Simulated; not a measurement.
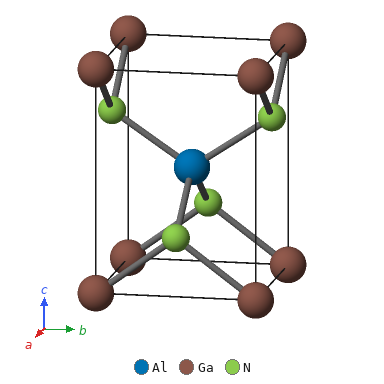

System: AlGaN₂, space group P-4m2 (No. 115). The picture shows the cell.

Input file:
```
crystal:
  lattice:
    - [3.1683008958, 0.0, 0.0]
    - [0.0, 3.1683008958, 0.0]
    - [0.0, 0.0, 4.4630332242]
  atoms:
    - { symbol: Al, position: [0.5, 0.5, 0.5] }
    - { symbol: Ga, position: [0.0, 0.0, 0.0] }
    - { symbol: "N", position: [0.5, 0.0, 0.7382725787] }
    - { symbol: "N", position: [0.0, 0.5, 0.2617274213] }
basis:
  ecutwfc: 420
kpoints:
  mp_grid: { grid: [8, 8, 6] }
hamiltonian:
  xc: pbe
scf:
  occupations: { method: fixed }
output:
  forces: true
  stress: true
  eigenvalues: true
  polarization: {}
elastic:
  mode: relaxed_ion
  stencil: two_point
```

Run as:
```bash
dft run input.yaml --threads 1 --pin off --max-ram 2560MiB --backend cpu --events-out ev --progress --plain --runs-dir out
```

How it was computed, with an electronic-structure code: elastic stress-strain coefficients at zero temperature from small strains of the given cell, Voigt order xx yy zz yz xz xy, Cartesian axes of the cell vectors; plane waves with PAW datasets, Γ-centred k mesh. Level: PBE, no spin polarisation.

```csv
setting,value
wave cutoff,420 eV
k mesh,8×8×6
occupations,fixed
ions,relaxed
strain amplitude,0.002
```

What does the calculation give for the sound velocities against the direction of travel in the xy plane, from the elastic constants and the density?

Along x the longitudinal wave runs at 8.90 km/s and the transverse ones at 5.84 and 3.74 km/s; along y the longitudinal wave runs at 8.90 km/s and the transverse ones at 5.84 and 3.74 km/s; along z the longitudinal wave runs at 7.55 km/s and the transverse ones at 5.84 and 5.84 km/s; along x + y they run at 7.64, 5.90 and 5.84 km/s (density 4.62 g/cm³). Over all directions E runs from 168 to 369 GPa, a ratio of 2.2. E is 288 GPa along x, 288 GPa along y and 168 GPa along z, and 268 GPa along the body diagonal x + y + z. The Hill averages are K = 183 GPa and G = 110 GPa, Poisson's ratio 0.25; K/G = 1.66.

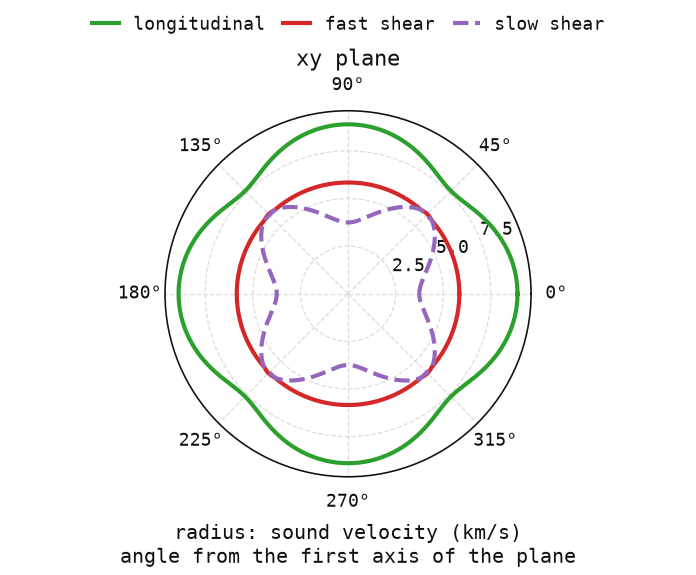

Cost: the PBE elastic-constant run behind this (4 atoms in its input) took 2.6 min on one thread of Intel Xeon 6975P-C (Granite Rapids), with a peak memory of 0.49 GiB. The host was shared, so the time is rough. The program was a development build.
